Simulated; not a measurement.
# Run report: MgS, band-structure calculation

The run: band-structure calculation of MgS (Fm-3m, 2 atoms in the cell). Method and program: DFT, PBE, PAW with the program's default frozen-core files, scalar-relativistic, no spin polarisation.

The structure derives from an entry of the Crystallography Open Database. It belongs to a series of runs on one base structure; here: PAW files in place of LAPW. Figures and captions count atoms from 1; the log counts them from 0 in places.

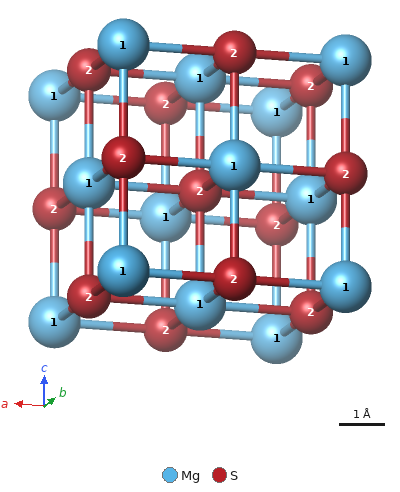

**Figure 1.** The structure (ball-and-stick view of the cell 4 times as large as that of the calculation, set on its symmetry axes, seen at an oblique angle; atoms are numbered from 1 in the order of the input).

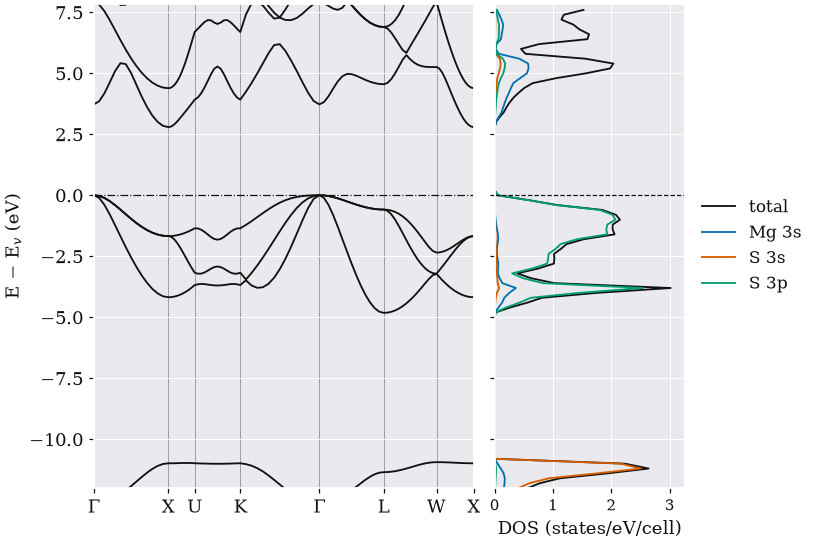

**Figure 2.** Band structure along Γ–X–U–K–Γ–L–W–X and density of states (projected on Löwdin-orthogonalised atomic shells), with energies from the valence-band top. There is a gap of 2.79 eV on this path, indirect, from Γ to X.

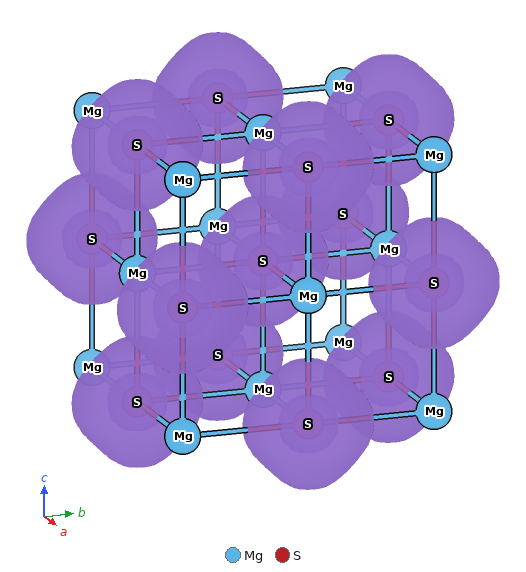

**Figure 3.** Isosurface of the ELF at 0.75 (purple), seen slightly off an axis. Only the valence region is drawn (cores and ρ < 0.01 e/Å³ removed). Sticks mark near contacts. The outline is the cell set on symmetry axes. Values along some short contacts: Mg–S (2.60 Å): the ELF is about 0.75 at the midpoint, as expected for two separate closed shells. In a PAW calculation such maps are meaningful between the atoms, not at the nuclei.

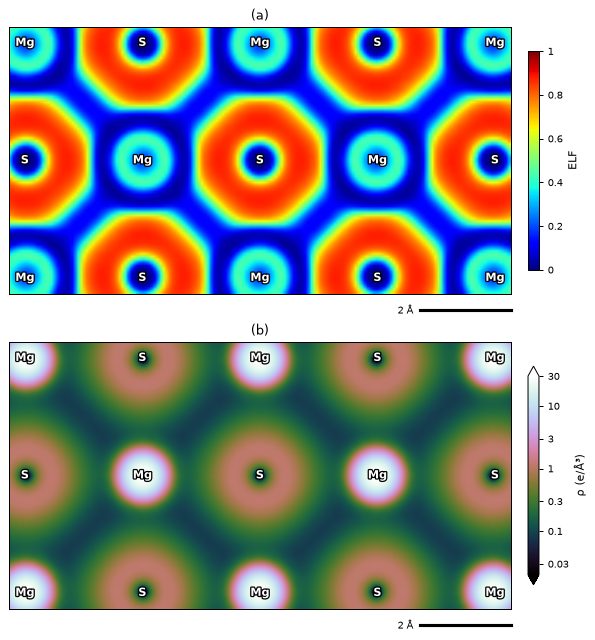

**Figure 4.** (a) electron localisation function; (b) valence electron density on the (001) plane of the conventional cell. Mg–S (2.60 Å): the density is about 0.27 e/Å³ at the midpoint; the ELF is about 0.75 at the midpoint (two separate closed shells). Away from the nuclei the density in this plane falls to 0.09 e/Å³ at its lowest.

These pictures come from the run below.

### Input file
```yaml
crystal:
  lattice:
    - [0.0, 2.60165, 2.60165]
    - [2.60165, 0.0, 2.60165]
    - [2.60165, 2.60165, 0.0]
  atoms:
    - { symbol: Mg, position: [0.0, 0.0, 0.0] }
    - { symbol: S, position: [0.5, 0.5, 0.5] }
kpoints:
  mp_grid: { grid: [8, 8, 8] }
  band_path:
    path:
      - [0.0, 0.0, 0.0]
      - [0.5, 0.0, 0.5]
      - [0.625, 0.25, 0.625]
      - [0.375, 0.375, 0.75]
      - [0.0, 0.0, 0.0]
      - [0.5, 0.5, 0.5]
      - [0.5, 0.25, 0.75]
      - [0.5, 0.0, 0.5]
    npoints: 14
scf:
  occupations: { method: fermi_dirac, width: 0.01 }
hamiltonian:
  xc: pbe
  pseudopotentials: { kind: paw }
output:
  forces: true
  stress: true
  eigenvalues: true
  efg: { contact_densities: true }
  populations: true
  bader: true
  dos: { projected: true, de: 0.2, e_range: [-14, 8] }
  write_density: true
  write_potential: true
  elf: true
  volumetric_format: npy
```

Launch command:
```bash
dft run input.yaml --threads 1 --pin off --max-ram 3072MiB --backend cpu --events-out ev --progress --plain --runs-dir out
```

### Output
```
Engine: dft, aarch64-unknown-linux-gnu
Pseudopotentials: kind: paw
Pseudopotential: Mg, paw, valence charge 10, recommended cutoff 420 eV (normal), Mg.paw
Pseudopotential: S, paw, valence charge 6, recommended cutoff 420 eV (normal), S.paw
Functional definition: PBE
  parameter kappa = 0.804
  parameter beta = 0.06672455060314922
  exchange = pbe_x(kappa = kappa, mu = beta*pi^2/3)
  correlation = pbe_c(beta = beta)
Crystal: 2 atoms, lattice volume = 35.219 Å³
Basis set: ecut = 420 eV, 701 PW (Γ), exchange–correlation on 50×50×50 points (8 copies of the dense FFT grid, shifted against one another)
Bands: 12, of which v1, the nominal top of the filled ones, is band 8 counted from 1 (7 counted from 0)
Symmetry: 48 space group operations
Space group: Fm-3m (ITA 225), of the structure as read, at distance tolerance 3.3e-5 Å
k-points: 29 of 512
Non-local potential: Mg, projectors of the file, l = 0: 3, l = 1: 2, l = 2: 1
Non-local potential: S, projectors of the file, l = 0: 2, l = 1: 2, l = 2: 2
PAW form: soft (Blöchl's): semilocal exchange-correlation on the pseudo side does not see the compensation charge
PAW one-centre angular grid: Mg, 110 points (default); XC on 64 Gauss nodes
PAW one-centre angular grid: S, 110 points (default); XC on 64 Gauss nodes
Initial density: superposition of atomic densities (neutral atoms: chi_scale 0, normalization atom), corrected by the library's trained network
Initial wavefunctions: pseudopotential atomic-orbital guess
Functional: x = pbe(κ = 0.804, μ = 0.2195149727645171), c = pbe(β = 0.06672455060314922)
SCF iter   1: F=—  HF=-2828.746831 eV  |F-HF|=—  |Δ(HF+E_count)|=         —  Δρ=4.28e-4  dr2=5.03e-5  ethr=1.77e-3  ⟨swp⟩=7.4  Hψ=2207  notcnv=0
preconditioner: auto → none  [insulator: Δε(μ)=2.782 eV  Ē_g=11.751 eV  σ=0.010 eV  W_gap=1.00  n_scr=8 (ndim 8)  ℏωp=17.7 eV  f_vac=0.000  D(μ)=0.00/eV (n_scr^D=0)  ε∞_Penn≈3.3]
SCF iter   2: F=—  HF=-2828.746803 eV  |F-HF|=—  |Δ(HF+E_count)|=   2.81e-5  Δρ=2.94e-4  dr2=3.77e-5  ethr=3.14e-7  ⟨swp⟩=3.1  Hψ=954  notcnv=0
SCF iter   3: F=—  HF=-2828.746838 eV  |F-HF|=—  |Δ(HF+E_count)|=   3.52e-5  Δρ=2.62e-4  dr2=3.70e-5  ethr=2.36e-7  ⟨swp⟩=2.0  Hψ=564  notcnv=0
SCF iter   4: F=—  HF=-2828.746827 eV  |F-HF|=—  |Δ(HF+E_count)|=   1.14e-5  Δρ=9.68e-5  dr2=5.01e-6  ethr=2.31e-7  ⟨swp⟩=2.1  Hψ=411  notcnv=0
iter 5 did not close the SCF: its close was put off for the readings that it lacked (scf_convergence_deferred on its scf_iter line)
SCF iter   5: F=-2828.746825 eV  HF=-2828.746825 eV  |F-HF|=2.90e-8  |Δ(HF+E_count)|=   1.75e-6  Δρ=9.13e-6  dr2=4.11e-8  ethr=3.13e-8  ⟨swp⟩=2.0  Hψ=448  notcnv=0
SCF iter   6: F=-2828.746825 eV  HF=-2828.746825 eV  |F-HF|=1.01e-9  |Δ(HF+E_count)|=   1.18e-8  Δρ=1.51e-6  dr2=1.36e-9  ethr=2.57e-10  ⟨swp⟩=5.6  Hψ=1736  notcnv=0
SCF 1 converged in 6 iterations: F = -2828.746825 eV  dr2 = 1.36e-9
  greatest PAW one-centre occupation: 1.000 electrons in one spin orbital (limit 2), on the Mg atom at site 0 (counted from 0), in its partial waves of l = 0
NSCF: frozen V_eff on 99 k-points
SCF converged after 6 iterations
Free energy (F): -2828.746825 eV
Harris-Foulkes:  -2828.746825 eV  (|F-HF|=1.01e-9)
Internal energy: -2828.746825 eV  (E = F + TS)
E sigma→0 (E₀):  -2828.746825 eV
Fermi energy:    7.783926 eV
--- Per-component energies (eV) ---
  E_band       = -331.813828
  E_kinetic    = 185.287257
  E_local      = -1665.925590  (includes V_loc(G=0)·N_el)
  E_nonlocal   = 123.410767
  E_hartree    = 593.042958
  E_xc         = -127.745367
  E_vxc        = -127.037012  (∫ρ·V_xc dr)
  E_paw        = -893.076829  (= ΣΔE_a)
  E_vpaw       = -33.635209  (= ΣTr[D̂ρ^β])
  E_aug_tail   = -0.000002  (compensation charges beyond the density's cutoff)
  E_ewald      = -1043.740020
  E_smearing   = -0.000000  (= −TS)
  E_closure    = 0.000000  (closes the sum)
  Σ components = -2828.746825   (vs F -2828.746825, Δ=0.00e0)
--- Forces (eV/Å), atoms counted from 1 ---
  atom   1  Mg    -0.00000000     0.00000000    -0.00000000
  atom   2  S      0.00000000    -0.00000000    -0.00000000
  max |Σ_I F_I| component: 7.02e-30 eV/Å
--- Stress (GPa, compression-positive) ---
        1.163298       0.000000      -0.000000
       -0.000000       1.163298      -0.000000
        0.000000       0.000000       1.163298
  P = ⅓ Tr σ = 1.1633 GPa (11.633 kbar)
--- PAW observables at the nuclei: V_zz in 10²¹ V/m², potentials from the cell's mean, atoms counted from 1 ---
  atom   1  Mg V_zz =    +0.000000   η = 0.0000   by run symmetry: forbidden
            electrostatic potential = -1100.977688 V   contact ρ = 7796.636905 e/Å³
  atom   2  S  V_zz =    -0.000000   η = 0.0000   by run symmetry: forbidden
            electrostatic potential = -1633.451545 V   contact ρ = 19763.887615 e/Å³
--- Band table (eV; the first three rows and the last of 29) ---
  k-point 0: bands = ["-68.3298", "-35.0814", "-35.0814", "-35.0814", "-6.2768", "6.3890", "6.3890", "6.3890", "10.1111", "14.3054", "14.3054", "14.3054"]
  k-point 1: bands = ["-68.3298", "-35.0824", "-35.0816", "-35.0816", "-6.1249", "5.3435", "6.2880", "6.2880", "10.9108", "13.9983", "14.5521", "14.5521"]
  k-point 2: bands = ["-68.3297", "-35.0847", "-35.0819", "-35.0819", "-5.7140", "3.5863", "6.0676", "6.0676", "11.3516", "14.1826", "14.1826", "14.6805"]
  k-point 28: bands = ["-68.3294", "-35.0856", "-35.0856", "-35.0840", "-4.5543", "3.1696", "3.1696", "4.0362", "11.6416", "14.3212", "14.3212", "14.4498"]
--- Löwdin populations: 2 sites ---
  site symbol       q [e]
     0     Mg      8.5546
     1      S      7.2987
  spilling = 0.009168 (of n_electrons = 16.000000)
--- Bader charges: 2 sites ---
  site symbol  charge [e]  shift [e]
     0     Mg      1.6702     0.0008
     1      S     -1.6702     0.0008
  estimated error of the sums over rays = 2.0e-4 e
```

### File bader_charges.tsv
```
# site	symbol	x_ang	y_ang	z_ang	partial_charge_e	electrons	volume_ang3	relative_density_drop	shared_charge_e	partial_wave_shift_e
# quadrature_error_electrons = 2.0e-4
0	Mg	0.0000	0.0000	0.0000	1.67021	10.32979	5.84	-	1.67021	0.00079
1	S	2.6016	2.6016	2.6016	-1.67021	17.67021	29.38	-	-1.67021	0.00079
```

### File dos.tsv
```
# E-E_F[eV]	g_bin_mean(E)[states/eV]	N(E)
# format = dft-dos/2
# fermi_ev = 7.783926
# fermi_mp_grid = 8 8 8
# fermi_mp_shift = 0 0 0
# g_bin_mean(E): the states in a bin one row spacing wide, centred on E, divided by that spacing. States that the method places at a single energy (under output.dos.method: tetrahedron, those of a tetrahedron whose four corners have one energy) are counted whole in the row whose bin holds that energy (on the edge of two bins, in the lower row). The sum of g_bin_mean over a run of rows, times the row spacing, is the number of states from half a spacing under the first of them to half a spacing over the last (a plain sum, not the trapezoid rule).
-14.000000	6.882364e-2	8.000752e0
-13.800000	2.621198e-1	8.036383e0
-13.600000	4.179362e-1	8.104361e0
-13.400000	5.705941e-1	8.202604e0
-13.200000	7.722925e-1	8.334375e0
-13.000000	1.116732e0	8.519345e0
-12.800000	1.924312e0	8.791160e0
-12.600000	2.636392e0	9.279935e0
-12.400000	2.230797e0	9.908929e0
-12.200000	0.000000e0	1.000000e1
-12.000000	0.000000e0	1.000000e1
-11.800000	0.000000e0	1.000000e1
-11.600000	0.000000e0	1.000000e1
-11.400000	0.000000e0	1.000000e1
-11.200000	0.000000e0	1.000000e1
-11.000000	0.000000e0	1.000000e1
-10.800000	0.000000e0	1.000000e1
-10.600000	0.000000e0	1.000000e1
-10.400000	0.000000e0	1.000000e1
-10.200000	0.000000e0	1.000000e1
-10.000000	0.000000e0	1.000000e1
-9.800000	0.000000e0	1.000000e1
-9.600000	0.000000e0	1.000000e1
-9.400000	0.000000e0	1.000000e1
-9.200000	0.000000e0	1.000000e1
-9.000000	0.000000e0	1.000000e1
-8.800000	0.000000e0	1.000000e1
-8.600000	0.000000e0	1.000000e1
-8.400000	0.000000e0	1.000000e1
-8.200000	0.000000e0	1.000000e1
-8.000000	0.000000e0	1.000000e1
-7.800000	0.000000e0	1.000000e1
-7.600000	0.000000e0	1.000000e1
-7.400000	0.000000e0	1.000000e1
-7.200000	0.000000e0	1.000000e1
-7.000000	0.000000e0	1.000000e1
-6.800000	0.000000e0	1.000000e1
-6.600000	0.000000e0	1.000000e1
-6.400000	0.000000e0	1.000000e1
-6.200000	1.535226e-2	1.000001e1
-6.000000	2.607631e-1	1.001906e1
-5.800000	5.585552e-1	1.010605e1
-5.600000	8.081149e-1	1.023920e1
-5.400000	1.749051e0	1.045816e1
-5.200000	3.014099e0	1.099414e1
-5.000000	1.021916e0	1.139660e1
-4.800000	6.234443e-1	1.155537e1
-4.600000	3.874845e-1	1.165174e1
-4.400000	7.471936e-1	1.174274e1
-4.200000	1.013490e0	1.194117e1
-4.000000	1.020178e0	1.214166e1
-3.800000	1.016241e0	1.234590e1
-3.600000	1.131502e0	1.255004e1
-3.400000	1.229737e0	1.279187e1
-3.200000	1.527716e0	1.306140e1
-3.000000	2.053846e0	1.341360e1
-2.800000	2.019708e0	1.383938e1
-2.600000	2.020911e0	1.423946e1
-2.400000	2.144803e0	1.465821e1
-2.200000	2.077935e0	1.508110e1
-2.000000	1.842114e0	1.549525e1
-1.800000	1.070704e0	1.577841e1
-1.600000	5.883295e-1	1.593684e1
-1.400000	5.681166e-2	1.600000e1
-1.200000	0.000000e0	1.600000e1
-1.000000	0.000000e0	1.600000e1
-0.800000	0.000000e0	1.600000e1
-0.600000	0.000000e0	1.600000e1
-0.400000	0.000000e0	1.600000e1
-0.200000	0.000000e0	1.600000e1
0.000000	0.000000e0	1.600000e1
0.200000	0.000000e0	1.600000e1
0.400000	0.000000e0	1.600000e1
0.600000	0.000000e0	1.600000e1
0.800000	0.000000e0	1.600000e1
1.000000	0.000000e0	1.600000e1
1.200000	0.000000e0	1.600000e1
1.400000	9.294052e-4	1.600000e1
1.600000	2.183015e-2	1.600138e1
1.800000	8.053103e-2	1.601066e1
2.000000	1.526914e-1	1.603532e1
2.200000	1.984718e-1	1.606970e1
2.400000	2.522252e-1	1.611473e1
2.600000	3.191751e-1	1.617129e1
2.800000	4.074563e-1	1.624346e1
3.000000	5.051294e-1	1.633516e1
3.200000	6.512520e-1	1.644696e1
3.400000	1.048459e0	1.660965e1
3.600000	1.561081e0	1.687124e1
3.800000	1.975662e0	1.722901e1
4.000000	2.033191e0	1.764573e1
4.200000	1.550349e0	1.800721e1
4.400000	5.258983e-1	1.822020e1
4.600000	4.490465e-1	1.829897e1
4.800000	7.600643e-1	1.840445e1
5.000000	1.587038e0	1.864548e1
5.200000	1.615693e0	1.898561e1
5.400000	1.452916e0	1.928346e1
5.600000	1.344561e0	1.957007e1
5.800000	1.142731e0	1.981758e1
6.000000	1.182698e0	2.004137e1
6.200000	1.519763e0	2.030213e1
6.400000	1.463566e0	2.062851e1
6.600000	1.262596e0	2.087719e1
6.800000	1.912446e0	2.118908e1
7.000000	1.792519e0	2.159204e1
7.200000	1.296732e0	2.189282e1
7.400000	1.022752e0	2.211784e1
7.600000	1.045242e0	2.231825e1
7.800000	1.445718e0	2.255706e1
8.000000	1.601751e0	2.288309e1
```

### File populations.tsv
```
# site	symbol	l	j	q
# orbitals = lowdin
# n_electrons = 16.000000
# spilling = 0.009168
0	Mg	0_2S	-	1.998248
0	Mg	0_3S	-	0.556458
0	Mg	1_2P	-	5.999888
1	S	0_3S	-	1.853322
1	S	1_3P	-	5.445395
```

### File v_z.tsv
```
# z_ang	v_es[eV]	v_tot[eV]
# format = dft-planar-average/11
# xc	pbe
# density_cutoff_ev	1680
# datasets	Mg=:simpson_from_first_knot:soft	S=:simpson_from_first_knot:soft
# lattice	0.000000000	2.601650000	2.601650000
# lattice	2.601650000	0.000000000	2.601650000
# lattice	2.601650000	2.601650000	0.000000000
# sites	2
# site	12	0.000000000	0.000000000	0.000000000
# site	16	2.601650000	2.601650000	2.601650000
0.000000	-4.206652e-1	-9.037939e0
0.147172	-4.604731e-2	-8.684774e0
0.294343	9.833909e-1	-7.709648e0
0.441515	2.400289e0	-6.378115e0
0.588686	3.820129e0	-5.060770e0
0.735858	4.836212e0	-4.176418e0
0.883029	5.119087e0	-4.113405e0
1.030201	4.659655e0	-4.869950e0
1.177372	3.817361e0	-6.063308e0
1.324544	3.031340e0	-7.253535e0
1.471715	2.519310e0	-8.161339e0
1.618887	2.263831e0	-8.729627e0
1.766059	2.167366e0	-9.003130e0
1.913230	2.167366e0	-9.003130e0
2.060402	2.263831e0	-8.729627e0
2.207573	2.519310e0	-8.161339e0
2.354745	3.031340e0	-7.253535e0
2.501916	3.817361e0	-6.063308e0
2.649088	4.659655e0	-4.869950e0
2.796259	5.119087e0	-4.113405e0
2.943431	4.836212e0	-4.176418e0
3.090603	3.820129e0	-5.060770e0
3.237774	2.400289e0	-6.378115e0
3.384946	9.833909e-1	-7.709648e0
3.532117	-4.604731e-2	-8.684774e0
```

### Key numbers

| quantity | value |
| --- | --- |
| outcome | converged |
| space group (tolerance 0.01 Å) | Fm-3m (225) |
| electrons treated | 16 |
| free energy | −2828.7468 eV |
| Fermi energy | 7.784 eV |
| gap on the k-point mesh | 2.79 eV |
| pressure | 1.16 GPa |
| field gradient V_zz (10²¹ V/m²) | zero at all sites |
| largest force (length of the vector) | under 0.001 eV/Å |
| hardware | 1 thread of Arm Neoverse V2, 24 GiB of memory available, shared host |
| wall time | 9.5 s |
| peak memory | 0.3 GiB |
